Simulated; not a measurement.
**Geometry relaxation of Zr₃O (part 1 of 2)**

The run: geometry relaxation of Zr₃O (P6₃22, 8 atoms in the cell). Method and program: DFT PBEsol, scalar-relativistic, plane waves, PAW, no spin polarisation.

The structure derives from a Materials Project entry. Figures and captions count atoms from 1; the log counts them from 0 in places.

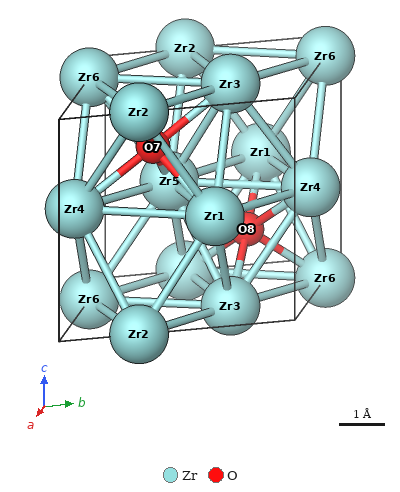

The structure as given in the input (ball-and-stick view of the cell of the calculation, seen at an oblique angle; atoms are numbered from 1 in the order of the input). An atom can appear more than once, as a periodic image. Near neighbours in the periodic cell (some may lie outside the picture): Zr has 2 O at 2.27 Å and 12 Zr at 3.17 to 3.32 Å; O has 6 Zr at 2.27 Å.

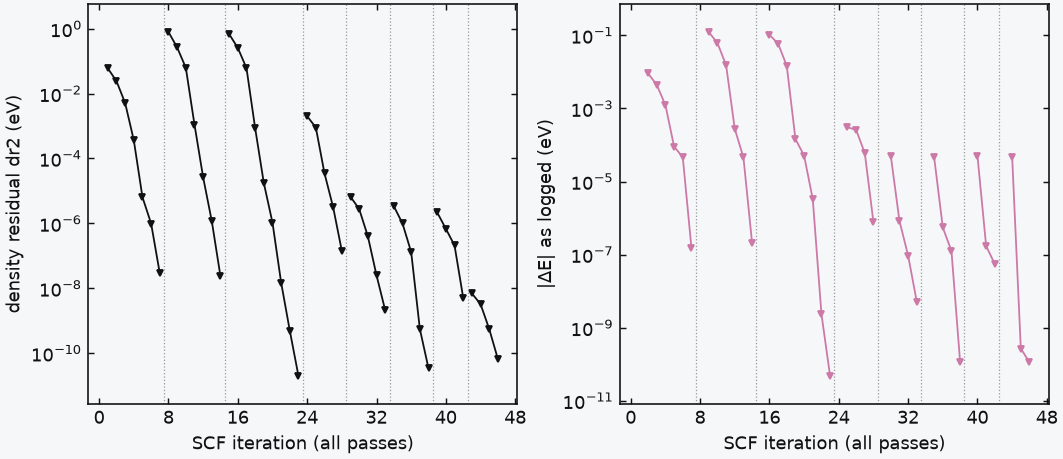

Convergence of the self-consistent field: density residual dr2 and size of the energy change against the SCF iteration. The dotted lines part the SCF passes of the relaxation: geometry steps, rejected trials and re-solves on a re-selected basis. The 8 passes take 4 to 9 iterations each, 46 in all.

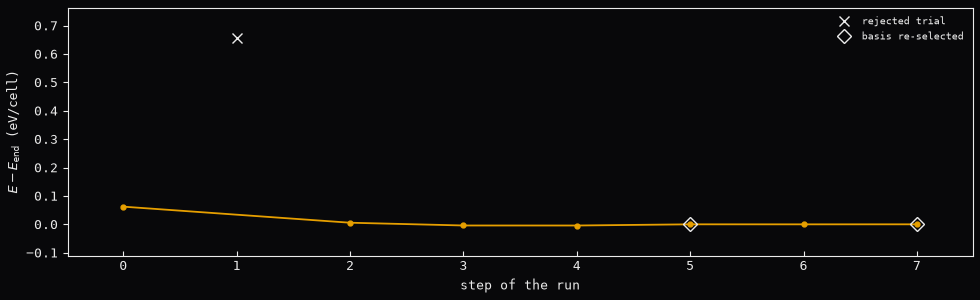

Progress of the relaxation, step by step (the first geometry is step 0 here and step 1 in the log).

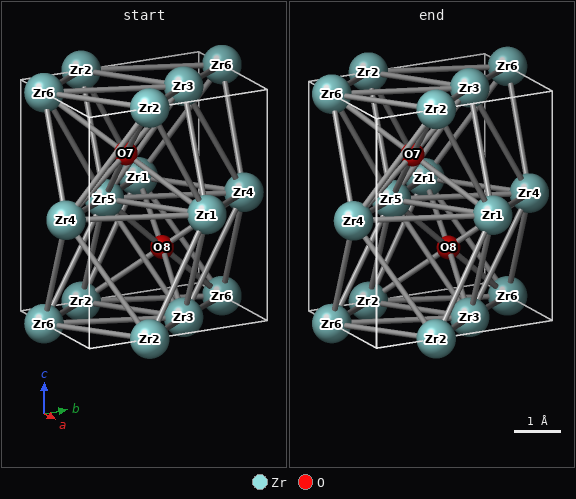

Before (left) and after (right) the relaxation, at one scale (ball-and-stick view of the cell of the calculation, seen slightly off an axis). The atoms keep their places relative to the cell (all moves are under 0.005 Å). Cell: a = b 5.650 → 5.584 Å (−1.2 %), c 5.194 → 5.156 Å (−0.7 %). Volume −3.0 %. Distances before and after: Zr1–Zr4 3.322 → 3.283 Å, Zr1–Zr3 3.228 → 3.200 Å, Zr1–Zr2 3.168 → 3.140 Å, Zr1–O7 2.274 → 2.250 Å. The space group stays P6_322 (No. 182). Over 5 geometry steps the energy falls by 62.3 meV per cell of the calculation. Largest force component: 0.12 eV/Å at the start, under 0.0001 eV/Å at the end. The pressure goes from −4.38 to 0.00 GPa. The line search rejected the trial step at point 1 (counted from 0) and went back. The energy change given includes the shifts at the re-selections in mid-walk, which come without any move. A last SCF at the same geometry on a re-selected plane-wave basis shifts the energy by +0.1 meV per cell of the calculation. (Atoms are counted from 1 in the order of the input.)

The input that produced these results follows, with the program's output.

Input file
```yaml
crystal:
  lattice:
    - [5.6499863591, 0.0, 0.0]
    - [-2.8249931796, 4.893031718, 0.0]
    - [0.0, 0.0, 5.19391355]
  atoms:
    - { symbol: Zr, position: [0.0, 0.66056685, 0.5] }
    - { symbol: Zr, position: [0.0, 0.33943315, 0.0] }
    - { symbol: Zr, position: [0.66056685, 0.66056685, 0.0] }
    - { symbol: Zr, position: [0.66056685, 0.0, 0.5] }
    - { symbol: Zr, position: [0.33943315, 0.33943315, 0.5] }
    - { symbol: Zr, position: [0.33943315, 0.0, 0.0] }
    - { symbol: O, position: [0.66666667, 0.33333333, 0.75] }
    - { symbol: O, position: [0.33333333, 0.66666667, 0.25] }
basis:
  ecutwfc: 420
kpoints:
  mp_grid: { grid: [6, 6, 8] }
hamiltonian:
  xc: pbesol
scf:
  occupations: { method: gaussian, width: 0.1 }
output:
  forces: true
  stress: true
  eigenvalues: true
relax:
  adjacent_minimum: "off"
  f_tol: 0.005
  max_steps: 80
  cell: { stress_tol: 0.05 }
```

Run as:
```bash
dft run input.yaml --threads 2 --pin off --max-ram 5120MiB --backend cpu --events-out ev --progress --plain --runs-dir out
```

Output
```
Engine: dft, x86_64-unknown-linux-gnu
Pseudopotentials: kind: paw
Pseudopotential: Zr, paw, valence charge 12, recommended cutoff 420 eV (normal), Zr.paw
Pseudopotential: O, paw, valence charge 6, recommended cutoff 420 eV (normal), O.paw
Functional definition: PBEsol
  exchange = pbesol_x
  correlation = pbesol_c
Crystal: 8 atoms, lattice volume = 143.589 Å³
Basis set: ecut = 420 eV, 2825 PW (Γ), exchange–correlation on 80×80×72 points (8 copies of the dense FFT grid, shifted against one another)
Bands: 51, of which v1, the nominal top of the filled ones, is band 42 counted from 1 (41 counted from 0)
Symmetry: 12 space group operations
Space group: P6322 (ITA 182), of the structure as read, at distance tolerance 5.2e-5 Å
k-points: 35 of 288 (time reversal used)
Non-local potential: Zr, projectors of the file, l = 0: 3, l = 1: 2, l = 2: 2, l = 3: 2
Non-local potential: O, projectors of the file, l = 0: 2, l = 1: 2, l = 2: 1
PAW form: soft (Blöchl's): semilocal exchange-correlation on the pseudo side does not see the compensation charge
PAW frozen core: Zr, regenerated for the run's functional, and the local potential with it (the file was generated under x = pbe(κ = 0.804, μ = 0.2195149727645171), c = pbe(β = 0.06672455060314922))
PAW frozen core: O, regenerated for the run's functional, and the local potential with it (the file was generated under x = pbe(κ = 0.804, μ = 0.2195149727645171), c = pbe(β = 0.06672455060314922))
PAW one-centre angular grid: Zr, 590 points (default); XC on 64 Gauss nodes
PAW one-centre angular grid: O, 110 points (default); XC on 64 Gauss nodes
Initial density: superposition of atomic densities (neutral atoms: chi_scale 0, normalization atom), corrected by the library's trained network
Initial wavefunctions: pseudopotential atomic-orbital guess
Functional: x = pbesol(κ = 0.804, μ = 0.12345679012345678), c = pbesol(β = 0.046)
SCF iter   1: F=—  HF=-25900.130789 eV  |F-HF|=—  |Δ(HF+E_count)|=         —  Δρ=6.67e-3  dr2=6.02e-2  ethr=1.77e-3  ⟨swp⟩=5.8  Hψ=6963  notcnv=0
preconditioner: auto → Kerker (q_TF=auto, 2.495 Å⁻¹)  [metal: Δε(μ)=0.013 eV  Ē_g=4.886 eV  σ=0.100 eV  W_gap=0.07  n_scr=28 (ndim 8)  ℏωp=17.5 eV  f_vac=0.000  D(μ)=6.17/eV (n_scr^D=58)]
SCF iter   2: F=—  HF=-25900.121684 eV  |F-HF|=—  |Δ(HF+E_count)|=   9.10e-3  Δρ=3.44e-3  dr2=2.44e-2  ethr=7.16e-5  ⟨swp⟩=2.0  Hψ=2224  notcnv=0
SCF iter   3: F=—  HF=-25900.117241 eV  |F-HF|=—  |Δ(HF+E_count)|=   4.44e-3  Δρ=1.91e-3  dr2=5.13e-3  ethr=2.91e-5  ⟨swp⟩=2.0  Hψ=2272  notcnv=0
SCF iter   4: F=—  HF=-25900.116000 eV  |F-HF|=—  |Δ(HF+E_count)|=   1.24e-3  Δρ=3.88e-4  dr2=3.65e-4  ethr=6.11e-6  ⟨swp⟩=2.0  Hψ=2340  notcnv=0
SCF iter   5: F=—  HF=-25900.115910 eV  |F-HF|=—  |Δ(HF+E_count)|=   9.02e-5  Δρ=7.61e-5  dr2=6.40e-6  ethr=4.35e-7  ⟨swp⟩=2.4  Hψ=2687  notcnv=0
SCF iter   6: F=—  HF=-25900.115864 eV  |F-HF|=—  |Δ(HF+E_count)|=   4.68e-5  Δρ=2.42e-5  dr2=9.80e-7  ethr=7.62e-9  ⟨swp⟩=2.2  Hψ=2696  notcnv=0
SCF iter   7: F=-25900.115863 eV  HF=-25900.115863 eV  |F-HF|=6.11e-9  |Δ(HF+E_count)|=   1.54e-7  Δρ=4.57e-6  dr2=2.86e-8  ethr=1.19e-10  ⟨swp⟩=8.7  Hψ=7246  notcnv=0
SCF 1 converged in 7 iterations: F = -25900.115863 eV  dr2 = 2.86e-8
  greatest PAW one-centre occupation: 0.996 electrons in one spin orbital (limit 2), on the Zr atom at site 5 (counted from 0), in its partial waves of l = 0
relax step   1: F+E_penalty+E_count = -25900.11586338 eV  Δ(F+E_penalty+E_count) = +0.000e0 eV  max|allowed force component| = 1.154e-1 eV/Å  Δτ_max = 0.0000 Å  P = -4.377 GPa  Ω = 143.589 Å³  (7 SCF iters, dr2 threshold 1.00e-7 eV, accepted)
Crystal: 8 atoms, lattice volume = 128.704 Å³
Basis set: ecut = 420 eV, 2495 PW (Γ), exchange–correlation on 80×80×72 points (8 copies of the dense FFT grid, shifted against one another)
Initial density: handed on by an earlier stage of this run
Initial wavefunctions: those handed on with the density
iter 1 solved again at ethr=9.29e-4 eV; its pass at ethr=3.10e-3 eV (dr2=7.80e-1 eV) is discarded
SCF iter   1: F=—  HF=-25899.721464 eV  |F-HF|=—  |Δ(HF+E_count)|=         —  Δρ=1.44e-2  dr2=7.95e-1  ethr=9.29e-4  ⟨swp⟩=1.0  Hψ=8845  notcnv=0
preconditioner: auto → Kerker (q_TF=auto, 2.541 Å⁻¹)  [metal: Δε(μ)=0.035 eV  Ē_g=17.510 eV  σ=0.100 eV  W_gap=0.20  n_scr=28 (ndim 8)  ℏωp=27.8 eV  f_vac=0.000  D(μ)=5.21/eV (n_scr^D=46)]
SCF iter   2: F=—  HF=-25899.597643 eV  |F-HF|=—  |Δ(HF+E_count)|=   1.24e-1  Δρ=7.83e-3  dr2=2.66e-1  ethr=9.29e-4  ⟨swp⟩=2.0  Hψ=2642  notcnv=0
SCF iter   3: F=—  HF=-25899.536023 eV  |F-HF|=—  |Δ(HF+E_count)|=   6.16e-2  Δρ=4.78e-3  dr2=6.30e-2  ethr=3.16e-4  ⟨swp⟩=2.0  Hψ=2623  notcnv=0  defer=37
SCF iter   4: F=—  HF=-25899.520667 eV  |F-HF|=—  |Δ(HF+E_count)|=   1.54e-2  Δρ=1.08e-3  dr2=1.11e-3  ethr=7.50e-5  ⟨swp⟩=2.0  Hψ=2283  notcnv=0  defer=37
SCF iter   5: F=—  HF=-25899.520390 eV  |F-HF|=—  |Δ(HF+E_count)|=   2.77e-4  Δρ=1.43e-4  dr2=2.62e-5  ethr=1.32e-6  ⟨swp⟩=2.0  Hψ=2049  notcnv=0  defer=37
SCF iter   6: F=—  HF=-25899.520344 eV  |F-HF|=—  |Δ(HF+E_count)|=   4.57e-5  Δρ=2.98e-5  dr2=1.16e-6  ethr=3.12e-8  ⟨swp⟩=2.0  Hψ=2151  notcnv=0  defer=48
SCF iter   7: F=-25899.520344 eV  HF=-25899.520344 eV  |F-HF|=7.34e-9  |Δ(HF+E_count)|=   2.07e-7  Δρ=4.79e-6  dr2=2.31e-8  ethr=9.52e-10  ⟨swp⟩=9.5  Hψ=7050  notcnv=0
SCF 2 converged in 7 iterations: F = -25899.520344 eV  dr2 = 2.31e-8
  greatest PAW one-centre occupation: 0.997 electrons in one spin orbital (limit 2), on the Zr atom at site 5 (counted from 0), in its partial waves of l = 0
relax step   2: F+E_penalty+E_count = -25899.52034417 eV  Δ(F+E_penalty+E_count) = +5.955e-1 eV  max|allowed force component| = 1.318e0 eV/Å  Δτ_max = 0.0872 Å  P = +11.841 GPa  Ω = 128.704 Å³  energy of the carried Pulay correction = +1.765e-2 eV  (7 SCF iters, dr2 threshold 8.00e-7 eV, rejected (line search))
Crystal: 8 atoms, lattice volume = 140.379 Å³
Basis set: ecut = 420 eV, 2777 PW (Γ), exchange–correlation on 80×80×72 points (8 copies of the dense FFT grid, shifted against one another)
iter 1 solved again at ethr=8.03e-4 eV; its pass at ethr=3.10e-3 eV (dr2=6.75e-1 eV) is discarded
SCF iter   1: F=—  HF=-25900.350620 eV  |F-HF|=—  |Δ(HF+E_count)|=         —  Δρ=1.22e-2  dr2=6.84e-1  ethr=8.03e-4  ⟨swp⟩=1.0  Hψ=8390  notcnv=0
preconditioner: auto → Kerker (q_TF=auto, 2.504 Å⁻¹)  [metal: Δε(μ)=0.004 eV  Ē_g=5.067 eV  σ=0.100 eV  W_gap=0.02  n_scr=28 (ndim 8)  ℏωp=17.7 eV  f_vac=0.000  D(μ)=6.47/eV (n_scr^D=70)]
SCF iter   2: F=—  HF=-25900.246795 eV  |F-HF|=—  |Δ(HF+E_count)|=   1.04e-1  Δρ=6.93e-3  dr2=2.57e-1  ethr=8.03e-4  ⟨swp⟩=2.0  Hψ=2630  notcnv=0  defer=1
SCF iter   3: F=—  HF=-25900.187292 eV  |F-HF|=—  |Δ(HF+E_count)|=   5.95e-2  Δρ=5.03e-3  dr2=6.12e-2  ethr=3.06e-4  ⟨swp⟩=2.0  Hψ=2647  notcnv=0  defer=32
SCF iter   4: F=—  HF=-25900.172652 eV  |F-HF|=—  |Δ(HF+E_count)|=   1.46e-2  Δρ=9.63e-4  dr2=8.57e-4  ethr=7.29e-5  ⟨swp⟩=2.0  Hψ=2340  notcnv=0  defer=32
SCF iter   5: F=—  HF=-25900.172506 eV  |F-HF|=—  |Δ(HF+E_count)|=   1.46e-4  Δρ=1.14e-4  dr2=1.75e-5  ethr=1.02e-6  ⟨swp⟩=2.0  Hψ=2049  notcnv=0  defer=32
SCF iter   6: F=—  HF=-25900.172455 eV  |F-HF|=—  |Δ(HF+E_count)|=   5.11e-5  Δρ=2.92e-5  dr2=1.05e-6  ethr=2.08e-8  ⟨swp⟩=2.7  Hψ=3016  notcnv=0  defer=32
SCF iter   7: F=—  HF=-25900.172458 eV  |F-HF|=—  |Δ(HF+E_count)|=   3.27e-6  Δρ=3.96e-6  dr2=1.48e-8  ethr=1.25e-9  ⟨swp⟩=2.2  Hψ=2627  notcnv=0  defer=71
SCF iter   8: F=—  HF=-25900.172458 eV  |F-HF|=—  |Δ(HF+E_count)|=   2.36e-9  Δρ=6.96e-7  dr2=4.86e-10  ethr=1.77e-11  ⟨swp⟩=2.0  Hψ=2973  notcnv=0  defer=71
SCF iter   9: F=-25900.172458 eV  HF=-25900.172458 eV  |F-HF|=3.64e-12  |Δ(HF+E_count)|=  4.73e-11  Δρ=1.28e-7  dr2=1.95e-11  ethr=1.00e-12  ⟨swp⟩=10.0  Hψ=6804  notcnv=0
SCF 3 converged in 9 iterations: F = -25900.172458 eV  dr2 = 1.95e-11
  greatest PAW one-centre occupation: 0.997 electrons in one spin orbital (limit 2), on the Zr atom at site 4 (counted from 0), in its partial waves of l = 0
relax step   3: F+E_penalty+E_count = -25900.17245828 eV  Δ(F+E_penalty+E_count) = -5.659e-2 eV  max|allowed force component| = 1.478e-1 eV/Å  Δτ_max = 0.0079 Å  P = -1.384 GPa  Ω = 140.379 Å³  energy of the carried Pulay correction = +3.648e-3 eV  (9 SCF iters, accepted)
Crystal: 8 atoms, lattice volume = 139.296 Å³
Basis set: ecut = 420 eV, 2765 PW (Γ), exchange–correlation on 80×80×72 points (8 copies of the dense FFT grid, shifted against one another)
iter 1 solved again at ethr=2.54e-6 eV; its pass at ethr=3.10e-3 eV (dr2=2.13e-3 eV) is discarded
SCF iter   1: F=—  HF=-25900.182832 eV  |F-HF|=—  |Δ(HF+E_count)|=         —  Δρ=7.52e-4  dr2=2.01e-3  ethr=2.54e-6  ⟨swp⟩=2.0  Hψ=7212  notcnv=0
preconditioner: auto → Kerker (q_TF=auto, 2.508 Å⁻¹)  [metal: Δε(μ)=0.010 eV  Ē_g=4.994 eV  σ=0.100 eV  W_gap=0.06  n_scr=28 (ndim 8)  ℏωp=17.8 eV  f_vac=0.000  D(μ)=6.13/eV (n_scr^D=58)]
SCF iter   2: F=—  HF=-25900.182526 eV  |F-HF|=—  |Δ(HF+E_count)|=   3.06e-4  Δρ=4.59e-4  dr2=9.01e-4  ethr=2.39e-6  ⟨swp⟩=1.0  Hψ=1786  notcnv=0
SCF iter   3: F=—  HF=-25900.182267 eV  |F-HF|=—  |Δ(HF+E_count)|=   2.59e-4  Δρ=1.49e-4  dr2=3.48e-5  ethr=1.07e-6  ⟨swp⟩=2.0  Hψ=2148  notcnv=0
SCF iter   4: F=—  HF=-25900.182207 eV  |F-HF|=—  |Δ(HF+E_count)|=   6.02e-5  Δρ=5.69e-5  dr2=3.12e-6  ethr=4.15e-8  ⟨swp⟩=2.0  Hψ=2330  notcnv=0
SCF iter   5: F=-25900.182206 eV  HF=-25900.182206 eV  |F-HF|=6.26e-8  |Δ(HF+E_count)|=   7.65e-7  Δρ=9.49e-6  dr2=1.41e-7  ethr=9.52e-10  ⟨swp⟩=6.1  Hψ=6556  notcnv=0
SCF 4 converged in 5 iterations: F = -25900.182206 eV  dr2 = 1.41e-7
relax step   4: F+E_penalty+E_count = -25900.18220590 eV  Δ(F+E_penalty+E_count) = -9.748e-3 eV  max|allowed force component| = 6.023e-3 eV/Å  Δτ_max = 0.0077 Å  P = -0.046 GPa  Ω = 139.296 Å³  energy of the carried Pulay correction = +4.898e-3 eV  (5 SCF iters, dr2 threshold 8.00e-7 eV, accepted)
Crystal: 8 atoms, lattice volume = 139.261 Å³
iter 1 solved again at ethr=7.49e-9 eV; its pass at ethr=3.10e-3 eV (dr2=6.29e-6 eV) is discarded
SCF iter   1: F=—  HF=-25900.182321 eV  |F-HF|=—  |Δ(HF+E_count)|=         —  Δρ=5.05e-5  dr2=6.62e-6  ethr=7.49e-9  ⟨swp⟩=2.2  Hψ=7792  notcnv=0
preconditioner: auto → Kerker (q_TF=auto, 2.508 Å⁻¹)  [metal: Δε(μ)=0.014 eV  Ē_g=4.996 eV  σ=0.100 eV  W_gap=0.08  n_scr=28 (ndim 8)  ℏωp=17.8 eV  f_vac=0.000  D(μ)=6.13/eV (n_scr^D=58)]
SCF iter   2: F=—  HF=-25900.182270 eV  |F-HF|=—  |Δ(HF+E_count)|=   5.08e-5  Δρ=3.05e-5  dr2=2.76e-6  ethr=7.49e-9  ⟨swp⟩=1.0  Hψ=1785  notcnv=0
SCF iter   3: F=—  HF=-25900.182270 eV  |F-HF|=—  |Δ(HF+E_count)|=   8.35e-7  Δρ=1.63e-5  dr2=4.02e-7  ethr=3.28e-9  ⟨swp⟩=2.0  Hψ=2350  notcnv=0
SCF iter   4: F=—  HF=-25900.182269 eV  |F-HF|=—  |Δ(HF+E_count)|=   9.39e-8  Δρ=3.88e-6  dr2=2.51e-8  ethr=4.79e-10  ⟨swp⟩=2.0  Hψ=2308  notcnv=0
SCF iter   5: F=-25900.182269 eV  HF=-25900.182269 eV  |F-HF|=1.32e-9  |Δ(HF+E_count)|=   5.11e-9  Δρ=1.16e-6  dr2=2.11e-9  ethr=1.63e-11  ⟨swp⟩=4.0  Hψ=5226  notcnv=0
SCF 5 converged in 5 iterations: F = -25900.182269 eV  dr2 = 2.11e-9
relax step   5: F+E_penalty+E_count = -25900.18226944 eV  Δ(F+E_penalty+E_count) = -6.354e-5 eV  max|allowed force component| = 7.437e-7 eV/Å  Δτ_max = 0.0003 Å  P = -0.000 GPa  Ω = 139.261 Å³  energy of the carried Pulay correction = +4.938e-3 eV  (5 SCF iters, dr2 threshold 1.37e-8 eV, accepted)
Initial wavefunctions: pseudopotential atomic-orbital guess (no wavefunctions were taken with the density)
iter 1 solved again at ethr=2.78e-7 eV; its pass at ethr=3.10e-3 eV (dr2=2.33e-4 eV) is discarded
```

Cost: a run of the PBEsol cell relaxation behind this (8 atoms in its input) took 2.8 min of wall time on 2 threads of AMD EPYC 7R43 (Zen 3), with a peak memory of 0.55 GiB. The host was shared, and the program was a development build.
